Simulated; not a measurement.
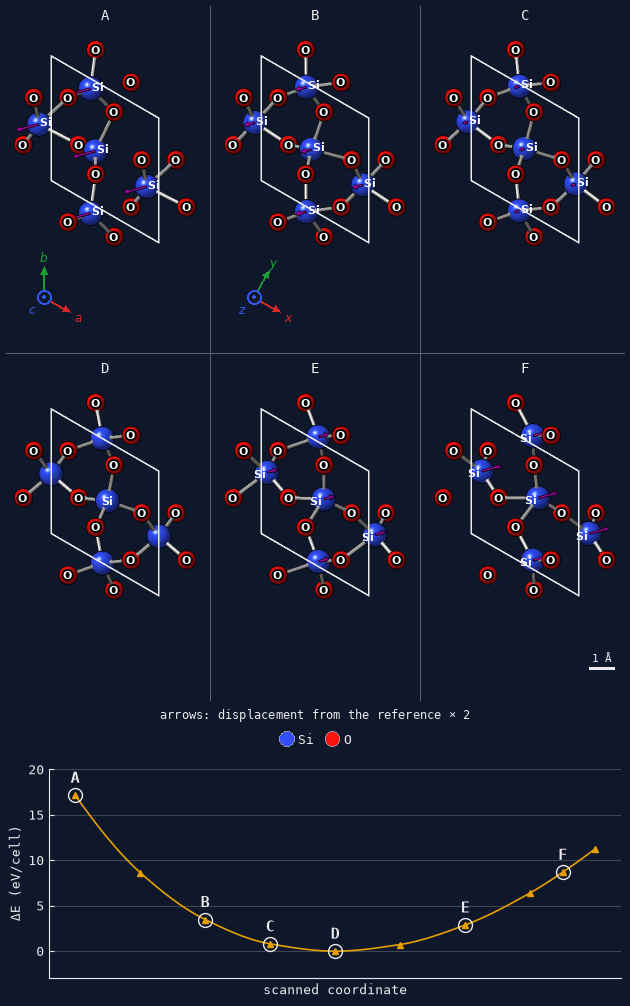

A scan of crystalline SiO$_{2}$ (P3_121) along one coordinate. Style: ball-and-stick. Shown: the cell of the calculation, along the c axis. Purple arrows: displacements from the reference.

Level of theory: DFT PBE, scalar-relativistic, plane waves, PAW. Settings: plane-wave cutoff 420 eV; k-point mesh 6 × 6 × 4; occupations gaussian; smearing width 0.05 eV; no spin polarisation. Energies (free energies at the smearing named) are counted from the relaxed crystal.

Q: What is being scanned?

A: The whole Si sublattice is shifted rigidly, along Cartesian [1 1 0], all else fixed. In the frames the displacement is −0.50 Å (A), −0.25 Å (B), −0.125 Å (C), 0.00 Å (D), 0.25 Å (E), 0.4375 Å (F). The lowest computed point lies at the displacement 0.00 Å (0.00 eV/cell). The end points stand at 17.17 eV/cell (−0.50 Å) and 11.27 eV/cell (0.50 Å). The curvature at zero is about 100 eV/Å² per cell. The well is lopsided: at ±0.5000 Å the energy is 1.5 times higher on the negative side. At the highest point the shortest interatomic distance is 1.20 Å, against 1.62 Å in the reference. The distortion takes the space group from P3_121 to P1.

Timing: 10 of the runs behind this (PBE single point; inputs of 9 atoms) took 5.9 to 10 s of wall time each (median 7.4 s), on 2 threads of Intel Xeon 6975P-C (Granite Rapids) or Intel Xeon at 2.5 GHz (Skylake/Cascade Lake). The hosts were shared, and the program was a development build.
